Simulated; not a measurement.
## Run report: Ni4HO5, geometry relaxation (part 1 of 3)

- system: Ni4HO5 (slab, 10 atoms in the cell)
- method: DFT PBEsol, scalar-relativistic, plane waves, PAW, spin-polarised

The structure derives from an entry of the Crystallography Open Database. The input holds or restrains some coordinates. It belongs to a series of runs on one base structure; here: OH put at a hollow Ni-O site.

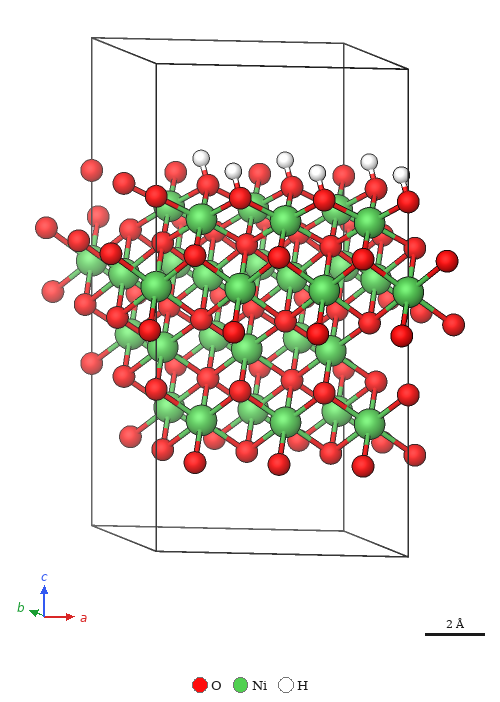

Figure 1. The structure as given in the input (ball-and-stick view of the 3 × 2 repeat of the cell, with the vacuum cut short, seen slightly off an axis; bonded neighbours outside the cell are drawn too). An atom can appear more than once, as a periodic image.

## Input file
```yaml
crystal:
  lattice:
    - [2.9103002313, 0.0, 0.0]
    - [-1.4551501157, 2.520393933, 0.0]
    - [0.0, 0.0, 28.1968756592]
  atoms:
    - { symbol: O, position: [0.3333333333, 0.6666666667, 0.3014518382], spin: 0.36 }
    - { symbol: Ni, position: [0.6666666667, 0.3333333333, 0.3435886022], spin: 0.71 }
    - { symbol: O, position: [0.0, 0.0, 0.3857253661] }
    - { symbol: Ni, position: [0.3333333333, 0.6666666667, 0.4278621301], spin: 1.27 }
    - { symbol: O, position: [0.6666666667, 0.3333333333, 0.468390994], spin: 0.27 }
    - { symbol: Ni, position: [0.0, 0.0, 0.5124313635], spin: 1.28 }
    - { symbol: O, position: [0.3333333333, 0.6666666667, 0.5569277696], spin: 0.24 }
    - { symbol: Ni, position: [0.6666666667, 0.3333333333, 0.5920345587], spin: 0.91 }
    - { symbol: O, position: [0.0, 0.0, 0.6239529887], spin: 1.0 }
    - { symbol: H, position: [-0.037759419, 0.1146163978, 0.6551621202] }
basis:
  ecutwfc: 420
kpoints:
  mp_grid: { grid: [12, 12, 1] }
hamiltonian:
  xc: pbesol
scf:
  occupations: { method: gaussian, width: 0.1 }
output:
  forces: true
  eigenvalues: true
  populations: true
  write_density: true
  write_potential: true
  elf: true
  volumetric_format: npy
magnetization:
  spin_polarized: true
relax:
  adjacent_minimum: "off"
  f_tol: 0.03
  max_steps: 70
  constraints: [{ sites: [0, 1, 2, 3] }]
efield:
  axis: 3
  dipole_correction: true
  ramp_width: 0.04
```

Hardware: 4 threads of Intel Xeon (Granite Rapids), 192 GiB of memory available, shared host.

Run as:
```bash
dft run input.yaml --threads 4 --pin off --max-ram 10240MiB --backend cpu --events-out ev --progress --plain --runs-dir out
```

## Output
```
Engine: dft, x86_64-unknown-linux-gnu
Pseudopotentials: kind: paw
Pseudopotential: O, paw, valence charge 6, recommended cutoff 420 eV (normal), O.paw
Pseudopotential: Ni, paw, valence charge 18, recommended cutoff 420 eV (normal), Ni.paw
Pseudopotential: H, paw, valence charge 1, recommended cutoff 420 eV (normal), H.paw
Functional definition: PBEsol
  exchange = pbesol_x
  correlation = pbesol_c
Crystal: 10 atoms, lattice volume = 206.827 Å³
Basis set: ecut = 420 eV, 4007 PW (Γ), exchange–correlation on 40×40×384 points (8 copies of the dense FFT grid, shifted against one another)
Bands: 66, of which v1, the nominal top of the filled ones, is band 52 counted from 1 (51 counted from 0)
Symmetry: 1 space group operations
k-points: 74 of 144 (time reversal used)
Non-local potential: O, projectors of the file, l = 0: 2, l = 1: 2, l = 2: 1
Non-local potential: Ni, projectors of the file, l = 0: 3, l = 1: 2, l = 2: 3, l = 3: 1
Non-local potential: H, projectors of the file, l = 0: 2, l = 1: 1
PAW form: soft (Blöchl's): semilocal exchange-correlation on the pseudo side does not see the compensation charge
PAW frozen core: O, regenerated for the run's functional, and the local potential with it (the file was generated under x = pbe(κ = 0.804, μ = 0.2195149727645171), c = pbe(β = 0.06672455060314922))
PAW frozen core: Ni, regenerated for the run's functional, and the local potential with it (the file was generated under x = pbe(κ = 0.804, μ = 0.2195149727645171), c = pbe(β = 0.06672455060314922))
PAW one-centre angular grid: O, 110 points (default); XC on 64 Gauss nodes
PAW one-centre angular grid: Ni, 590 points (default); XC on 64 Gauss nodes
PAW one-centre angular grid: H, 110 points (default); XC on 64 Gauss nodes
Initial density: superposition of atomic densities (neutral atoms: chi_scale 0, normalization atom)
Starting moments: Σ|m| = 6.04 μB on 8 of 10 sites
Initial wavefunctions: pseudopotential atomic-orbital guess
Functional: x = pbesol(κ = 0.804, μ = 0.12345679012345678), c = pbesol(β = 0.046)
SCF iter   1: F=—  HF=-26018.297804 eV  |F-HF|=—  |Δ(HF+E_count)|=         —  Δρ=5.09e-2 (↑3.55e-2 ↓5.09e-2)  dr2=2.56e1  dr2_m=1.19e0  M=5.200 μB ∫|m|=5.240 μB  β_m=1.00  ethr=3.10e-3  p=-0.000 e·Å  D=-3.62e-6 V/Å  ΔV_dip=0.00 eV  dr2_dipole=1.06e1  V_vac-E_F(+/−)=5.87/5.87 eV  ⟨swp⟩=7.5  Hψ=41863  notcnv=0  defer=530
Mixer restart at iter 1: flushing history
efield: sawtooth ramp at fractional position 0.9583 (placed from the atoms, in the widest stretch of the axis that holds none; the zero of the levels goes with the place), width 0.0400; the density the first Hamiltonian is built on has a dipole p = -0.000 e·Å; the dipole correction subtracts the counter field D = -3.62e-6 V/Å, which shifts the + side's vacuum level by +0.00 eV against the − side's; the planar-averaged density in the ramp window peaks in size at 6.2e-6 e/Å³
preconditioner: auto → LDOS  [metal: Δε(μ)=0.004 eV  Ē_g=11.489 eV  σ=0.100 eV  W_gap=0.02  n_scr=20 (ndim 8)  ℏωp=21.8 eV  f_vac=0.579  D(μ)=9.18/eV (n_scr^D=102)]
spin=Collinear: LDOS preconditioning applied to the charge; magnetization (m = ρ↑ − ρ↓) channel mixes plain (no charge-response kernel on spin).
SCF iter   2: F=—  HF=-26025.134355 eV  |F-HF|=—  |Δ(HF+E_count)|=    6.84e0  Δρ=2.79e-2 (↑2.45e-2 ↓2.79e-2)  dr2=1.58e1  dr2_m=3.51e-2  M=5.250 μB ∫|m|=5.308 μB  β_m=0.40  ethr=3.10e-3  p=0.076 e·Å  D=6.63e-2 V/Å  ΔV_dip=-1.87 eV  dr2_dipole=6.52e0  V_vac-E_F(+/−)=4.26/6.13 eV  ⟨swp⟩=2.5  Hψ=17317  notcnv=0  defer=1150
density mixer auto → msr1: a metal under ldos (density of states about μ 2.79 of a free-electron gas's, 20 screened modes)
SCF iter   3: F=—  HF=-26030.677623 eV  |F-HF|=—  |Δ(HF+E_count)|=    5.54e0  Δρ=2.20e-2 (↑2.20e-2 ↓1.98e-2)  dr2=3.69e0  dr2_m=5.86e-1  M=5.209 μB ∫|m|=5.305 μB  β_m=0.61  ethr=3.10e-3  p=0.195 e·Å  D=1.71e-1 V/Å  ΔV_dip=-4.82 eV  dr2_dipole=1.33e0  V_vac-E_F(+/−)=2.23/7.05 eV  ⟨swp⟩=3.1  Hψ=16458  notcnv=0  defer=1159
SCF iter   4: F=—  HF=-26031.772401 eV  |F-HF|=—  |Δ(HF+E_count)|=    1.09e0  Δρ=1.36e-2 (↑1.36e-2 ↓8.12e-3)  dr2=3.11e-1  dr2_m=1.05e-1  M=5.151 μB ∫|m|=5.217 μB  β_m=0.57  ethr=3.10e-3  p=0.250 e·Å  D=2.19e-1 V/Å  ΔV_dip=-6.17 eV  dr2_dipole=8.47e-3  V_vac-E_F(+/−)=1.78/7.95 eV  ⟨swp⟩=3.7  Hψ=14882  notcnv=0  defer=939
SCF iter   5: F=—  HF=-26031.682112 eV  |F-HF|=—  |Δ(HF+E_count)|=   9.03e-2  Δρ=5.72e-3 (↑4.79e-3 ↓5.72e-3)  dr2=3.93e-2  dr2_m=4.61e-2  M=5.119 μB ∫|m|=5.170 μB  β_m=0.78  ethr=3.02e-4  p=0.255 e·Å  D=2.23e-1 V/Å  ΔV_dip=-6.28 eV  dr2_dipole=1.80e-4  V_vac-E_F(+/−)=1.89/8.17 eV  ⟨swp⟩=2.7  Hψ=19028  notcnv=0  defer=947
SCF iter   6: F=—  HF=-26031.721931 eV  |F-HF|=—  |Δ(HF+E_count)|=         —  Δρ=7.40e-3 (↑7.40e-3 ↓5.12e-3)  dr2=6.66e-2  dr2_m=6.98e-2  M=5.212 μB ∫|m|=5.264 μB  β_m=0.78  ethr=3.82e-5  p=0.263 e·Å  D=2.30e-1 V/Å  ΔV_dip=-6.48 eV  dr2_dipole=1.99e-2  V_vac-E_F(+/−)=1.66/8.15 eV  ⟨swp⟩=3.1  Hψ=21638  notcnv=0  defer=963
SCF iter   7: F=—  HF=-26031.718071 eV  |F-HF|=—  |Δ(HF+E_count)|=   3.86e-3  Δρ=2.69e-3 (↑1.63e-3 ↓2.69e-3)  dr2=2.60e-2  dr2_m=4.09e-3  M=5.259 μB ∫|m|=5.311 μB  β_m=0.77  ethr=3.82e-5  p=0.261 e·Å  D=2.29e-1 V/Å  ΔV_dip=-6.45 eV  dr2_dipole=2.58e-3  V_vac-E_F(+/−)=1.61/8.06 eV  ⟨swp⟩=2.3  Hψ=15015  notcnv=0  defer=963
SCF iter   8: F=—  HF=-26031.715206 eV  |F-HF|=—  |Δ(HF+E_count)|=   2.87e-3  Δρ=9.57e-4 (↑8.40e-4 ↓9.57e-4)  dr2=5.83e-3  dr2_m=7.14e-4  M=5.228 μB ∫|m|=5.282 μB  β_m=0.82  ethr=2.52e-5  p=0.263 e·Å  D=2.30e-1 V/Å  ΔV_dip=-6.49 eV  dr2_dipole=8.85e-4  V_vac-E_F(+/−)=1.59/8.08 eV  ⟨swp⟩=2.0  Hψ=13745  notcnv=0  defer=963
SCF iter   9: F=—  HF=-26031.715481 eV  |F-HF|=—  |Δ(HF+E_count)|=   2.75e-4  Δρ=5.33e-4 (↑5.33e-4 ↓5.06e-4)  dr2=1.11e-3  dr2_m=1.75e-4  M=5.234 μB ∫|m|=5.289 μB  β_m=0.82  ethr=5.66e-6  p=0.263 e·Å  D=2.30e-1 V/Å  ΔV_dip=-6.48 eV  dr2_dipole=8.93e-5  V_vac-E_F(+/−)=1.62/8.09 eV  ⟨swp⟩=2.4  Hψ=15911  notcnv=0  defer=963
SCF iter  10: F=—  HF=-26031.715383 eV  |F-HF|=—  |Δ(HF+E_count)|=   9.83e-5  Δρ=2.45e-4 (↑2.45e-4 ↓2.38e-4)  dr2=1.37e-4  dr2_m=9.07e-5  M=5.232 μB ∫|m|=5.287 μB  β_m=0.85  ethr=1.08e-6  p=0.262 e·Å  D=2.29e-1 V/Å  ΔV_dip=-6.47 eV  dr2_dipole=3.73e-5  V_vac-E_F(+/−)=1.62/8.09 eV  ⟨swp⟩=2.4  Hψ=15019  notcnv=0  defer=963
SCF iter  11: F=—  HF=-26031.715378 eV  |F-HF|=—  |Δ(HF+E_count)|=   4.52e-6  Δρ=1.15e-4 (↑1.15e-4 ↓6.61e-5)  dr2=5.17e-5  dr2_m=6.51e-6  M=5.234 μB ∫|m|=5.290 μB  β_m=0.76  ethr=1.33e-7  p=0.262 e·Å  D=2.29e-1 V/Å  ΔV_dip=-6.46 eV  dr2_dipole=7.33e-6  V_vac-E_F(+/−)=1.62/8.08 eV  ⟨swp⟩=2.9  Hψ=18367  notcnv=0  defer=963
SCF iter  12: F=—  HF=-26031.715377 eV  |F-HF|=—  |Δ(HF+E_count)|=   1.26e-6  Δρ=4.71e-5 (↑4.36e-5 ↓4.71e-5)  dr2=4.84e-6  dr2_m=3.03e-6  M=5.235 μB ∫|m|=5.291 μB  β_m=0.88  ethr=5.02e-8  p=0.262 e·Å  D=2.29e-1 V/Å  ΔV_dip=-6.46 eV  dr2_dipole=4.55e-7  V_vac-E_F(+/−)=1.62/8.08 eV  ⟨swp⟩=2.3  Hψ=14396  notcnv=0  defer=963
SCF iter  13: F=-26031.715359 eV  HF=-26031.715377 eV  |F-HF|=1.84e-5  |Δ(HF+E_count)|=   2.61e-8  Δρ=2.87e-5 (↑2.17e-5 ↓2.87e-5)  dr2=1.47e-5  dr2_m=2.34e-7  M=5.235 μB ∫|m|=5.290 μB  ethr=4.70e-9  p=0.262 e·Å  D=2.29e-1 V/Å  ΔV_dip=-6.46 eV  dr2_dipole=4.02e-6  V_vac-E_F(+/−)=1.62/8.08 eV  ⟨swp⟩=26.9  Hψ=112753  notcnv=0
SCF 1 converged in 13 iterations: F = -26031.715359 eV  dr2 = 1.47e-5
  Residual-converged pass: ⟨swp⟩=1.1  Hψ=10423  notcnv=0  max |occ|·‖R‖ = 7.0e-9 eV (tolerance 1.0e-8 eV)  dr2=1.47e-5  dr2_m=2.34e-7  dr2_onsite=7.53e-7  max |Δocc| = 6.0e-12
  greatest PAW one-centre occupation: 1.002 electrons in one spin orbital (limit 2), on the Ni atom at site 5 (counted from 0), in its partial waves of l = 1
relax step   1: F+E_penalty+E_count = -26031.71535851 eV  Δ(F+E_penalty+E_count) = +0.000e0 eV  max|allowed force component| = 1.803e0 eV/Å  Δτ_max = 0.0000 Å  (13 SCF iters, dr2 threshold 2.25e-5 eV, accepted)
Initial density: handed on by an earlier stage of this run
Starting moments: Σ|m| = 6.04 μB on 8 of 10 sites; this step starts from the density that it was given
Initial wavefunctions: those handed on with the density
iter 1 solved again at ethr=7.80e-4 eV; its pass at ethr=3.10e-3 eV (dr2=8.04e-1 eV) is discarded
SCF iter   1: F=—  HF=-26031.949308 eV  |F-HF|=—  |Δ(HF+E_count)|=         —  Δρ=1.19e-2 (↑1.10e-2 ↓1.19e-2)  dr2=8.18e-1  dr2_m=1.20e-1  M=5.330 μB ∫|m|=5.396 μB  β_m=1.00  ethr=7.80e-4  p=0.262 e·Å  D=2.29e-1 V/Å  ΔV_dip=-6.46 eV  dr2_dipole=3.24e-1  V_vac-E_F(+/−)=1.77/8.23 eV  ⟨swp⟩=1.2  Hψ=34104  notcnv=0  defer=902
efield: sawtooth ramp at fractional position 0.9583 (handed on by an earlier solve), width 0.0400; the density the first Hamiltonian is built on has a dipole p = 0.262 e·Å; the dipole correction subtracts the counter field D = 2.29e-1 V/Å, which shifts the + side's vacuum level by -6.46 eV against the − side's; the planar-averaged density in the ramp window peaks in size at 2.5e-5 e/Å³
preconditioner: auto → LDOS  [metal: Δε(μ)=0.014 eV  Ē_g=10.820 eV  σ=0.100 eV  W_gap=0.08  n_scr=20 (ndim 8)  ℏωp=21.8 eV  f_vac=0.585  D(μ)=6.18/eV (n_scr^D=20)]
spin=Collinear: LDOS preconditioning applied to the charge; magnetization (m = ρ↑ − ρ↓) channel mixes plain (no charge-response kernel on spin).
SCF iter   2: F=—  HF=-26031.987467 eV  |F-HF|=—  |Δ(HF+E_count)|=   3.82e-2  Δρ=5.62e-3 (↑5.62e-3 ↓5.50e-3)  dr2=4.07e-1  dr2_m=1.67e-3  M=5.365 μB ∫|m|=5.424 μB  β_m=0.35  ethr=7.80e-4  p=0.259 e·Å  D=2.27e-1 V/Å  ΔV_dip=-6.39 eV  dr2_dipole=1.57e-1  V_vac-E_F(+/−)=1.82/8.21 eV  ⟨swp⟩=2.0  Hψ=13252  notcnv=0  defer=941
density mixer auto → msr1: a metal under ldos (density of states about μ 2.23 of a free-electron gas's, 20 screened modes)
SCF iter   3: F=—  HF=-26031.963665 eV  |F-HF|=—  |Δ(HF+E_count)|=   2.38e-2  Δρ=4.28e-3 (↑4.28e-3 ↓4.08e-3)  dr2=1.09e-1  dr2_m=2.21e-2  M=5.385 μB ∫|m|=5.442 μB  β_m=0.67  ethr=3.96e-4  p=0.258 e·Å  D=2.26e-1 V/Å  ΔV_dip=-6.36 eV  dr2_dipole=4.04e-2  V_vac-E_F(+/−)=1.81/8.17 eV  ⟨swp⟩=1.9  Hψ=13671  notcnv=0  defer=949
SCF iter   4: F=—  HF=-26031.985534 eV  |F-HF|=—  |Δ(HF+E_count)|=   2.19e-2  Δρ=1.25e-3 (↑1.25e-3 ↓9.33e-4)  dr2=6.92e-3  dr2_m=1.74e-3  M=5.388 μB ∫|m|=5.446 μB  β_m=0.78  ethr=1.06e-4  p=0.252 e·Å  D=2.20e-1 V/Å  ΔV_dip=-6.22 eV  dr2_dipole=3.36e-3  V_vac-E_F(+/−)=1.87/8.08 eV  ⟨swp⟩=2.0  Hψ=12848  notcnv=0  defer=949
SCF iter   5: F=—  HF=-26031.985238 eV  |F-HF|=—  |Δ(HF+E_count)|=   2.97e-4  Δρ=4.23e-4 (↑3.93e-4 ↓4.23e-4)  dr2=4.46e-4  dr2_m=1.61e-4  M=5.391 μB ∫|m|=5.450 μB  β_m=0.81  ethr=6.72e-6  p=0.259 e·Å  D=2.26e-1 V/Å  ΔV_dip=-6.38 eV  dr2_dipole=2.14e-5  V_vac-E_F(+/−)=1.71/8.09 eV  ⟨swp⟩=2.5  Hψ=16897  notcnv=0  defer=956
SCF iter   6: F=—  HF=-26031.985214 eV  |F-HF|=—  |Δ(HF+E_count)|=   2.44e-5  Δρ=1.80e-4 (↑1.58e-4 ↓1.80e-4)  dr2=1.22e-4  dr2_m=6.81e-6  M=5.393 μB ∫|m|=5.451 μB  β_m=0.73  ethr=4.33e-7  p=0.260 e·Å  D=2.27e-1 V/Å  ΔV_dip=-6.41 eV  dr2_dipole=5.41e-7  V_vac-E_F(+/−)=1.67/8.08 eV  ⟨swp⟩=2.9  Hψ=18752  notcnv=0  defer=955
SCF iter   7: F=—  HF=-26031.985187 eV  |F-HF|=—  |Δ(HF+E_count)|=   2.64e-5  Δρ=7.69e-5 (↑7.69e-5 ↓7.32e-5)  dr2=2.94e-5  dr2_m=9.44e-7  M=5.393 μB ∫|m|=5.451 μB  β_m=0.64  ethr=1.18e-7  p=0.260 e·Å  D=2.27e-1 V/Å  ΔV_dip=-6.40 eV  dr2_dipole=5.19e-6  V_vac-E_F(+/−)=1.68/8.08 eV  ⟨swp⟩=2.5  Hψ=18525  notcnv=0  defer=955
SCF iter   8: F=-26031.985173 eV  HF=-26031.985180 eV  |F-HF|=7.01e-6  |Δ(HF+E_count)|=   7.02e-6  Δρ=3.50e-5 (↑2.60e-5 ↓3.50e-5)  dr2=8.53e-6  dr2_m=1.03e-6  M=5.394 μB ∫|m|=5.453 μB  ethr=2.85e-8  p=0.259 e·Å  D=2.27e-1 V/Å  ΔV_dip=-6.40 eV  dr2_dipole=1.58e-8  V_vac-E_F(+/−)=1.69/8.08 eV  ⟨swp⟩=23.8  Hψ=107686  notcnv=0
SCF 2 converged in 8 iterations: F = -26031.985173 eV  dr2 = 8.53e-6
[... from here on the iterations of each SCF are left out, up to the last one ...]
relax step   2: F+E_penalty+E_count = -26031.98517310 eV  Δ(F+E_penalty+E_count) = -2.698e-1 eV  max|allowed force component| = 1.273e0 eV/Å  Δτ_max = 0.1678 Å  (8 SCF iters, dr2 threshold 1.00e-4 eV, accepted)
efield: sawtooth ramp at fractional position 0.9583 (handed on by an earlier solve), width 0.0400; the density the first Hamiltonian is built on has a dipole p = 0.259 e·Å; the dipole correction subtracts the counter field D = 2.27e-1 V/Å, which shifts the + side's vacuum level by -6.40 eV against the − side's; the planar-averaged density in the ramp window peaks in size at 4.0e-5 e/Å³
preconditioner: auto → LDOS  [metal: Δε(μ)=0.007 eV  Ē_g=10.821 eV  σ=0.100 eV  W_gap=0.04  n_scr=20 (ndim 8)  ℏωp=21.8 eV  f_vac=0.582  D(μ)=6.21/eV (n_scr^D=20)]
spin=Collinear: LDOS preconditioning applied to the charge; magnetization (m = ρ↑ − ρ↓) channel mixes plain (no charge-response kernel on spin).
density mixer auto → msr1: a metal under ldos (density of states about μ 2.21 of a free-electron gas's, 20 screened modes)
SCF 3 converged in 8 iterations: F = -26032.127414 eV  dr2 = 4.61e-5
```

Timing: the PBEsol relaxation behind this (10 atoms in its input) took 4.4 min of wall time on 4 threads of Intel Xeon 6975P-C (Granite Rapids). The machine was shared, and the program was a development build.
